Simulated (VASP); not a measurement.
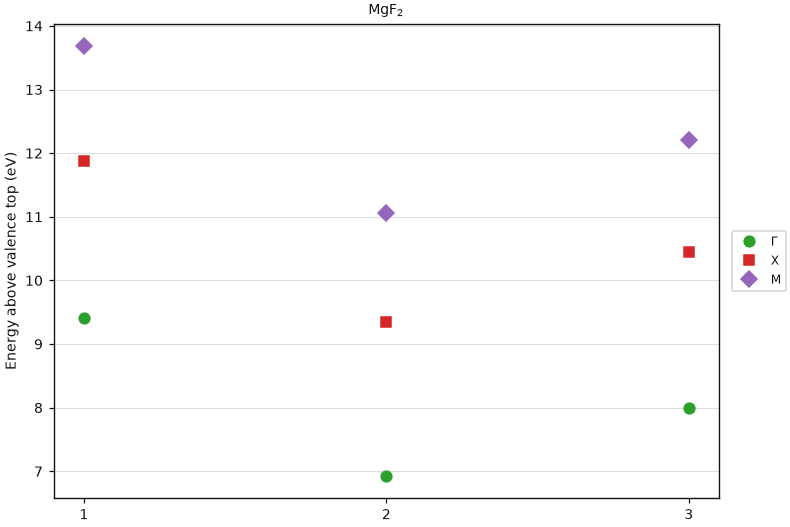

Lowest conduction level at each named k point, counted from the valence-band top at Γ, by several methods on one cell of rutile-type MgF$_{2}$, space group P4_2/mnm (No. 136), 6 atoms in the cell; a = 4.624 Å, c = 3.053 Å (tetragonal axes). All runs are without spin-orbit coupling and carry no moments.

### Which column is which method? They are PBEsol, HSE06 and r2SCAN.

1 is HSE06; 2 is PBEsol; 3 is r2SCAN.

| method | program | Γ (eV) | X (eV) | M (eV) |
| --- | --- | --- | --- | --- |
| PBEsol | VASP | 6.92 | 9.34 | 11.06 |
| r2SCAN | VASP | 8.00 | 10.44 | 12.20 |
| HSE06 | VASP | 9.41 | 11.88 | 13.69 |

### Does HSE06 shift these levels rigidly from PBEsol?

The shifts are +2.49 eV at Γ, +2.54 eV at X and +2.63 eV at M, and at points that aren't plotted +2.65 eV (Z), +2.67 eV (R) and +2.57 eV (A): over the named points that both runs hold, a spread of 0.18 eV on a mean of 2.59 eV, so one shift describes them well.

Settings. PBEsol: VASP PAW PBE potentials, release 64 (Mg, F), 8×8×12 k mesh, 520 eV cutoff, Gaussian smearing of 0.02 eV (VASP 6.6.1). r2SCAN: VASP PAW PBE potentials, release 64 (Mg, F), 6×6×8 k mesh, 520 eV cutoff, Gaussian smearing of 0.02 eV (VASP 6.6.1). HSE06: VASP PAW PBE potentials, release 64 (Mg, F), 4×4×6 k mesh, 520 eV cutoff, Gaussian smearing of 0.02 eV (VASP).

The PAW data sets were made with another functional. The cell was derived from a database entry in an earlier step, so it needn't be the measured one. LDA, GGA and most meta-GGA functionals understate gaps.

Wall time of the runs with 6 atoms in the input: PBEsol single point, 50 s; r2SCAN single point, 1.8 min; HSE06 band structure, 1.9 h. They ran on one MPI rank of Intel Xeon 6975P-C (Granite Rapids). Launch command: `mpirun -np 1 vasp_std > vasp.out`. This isn't a like-for-like benchmark. The hosts were shared with other jobs.
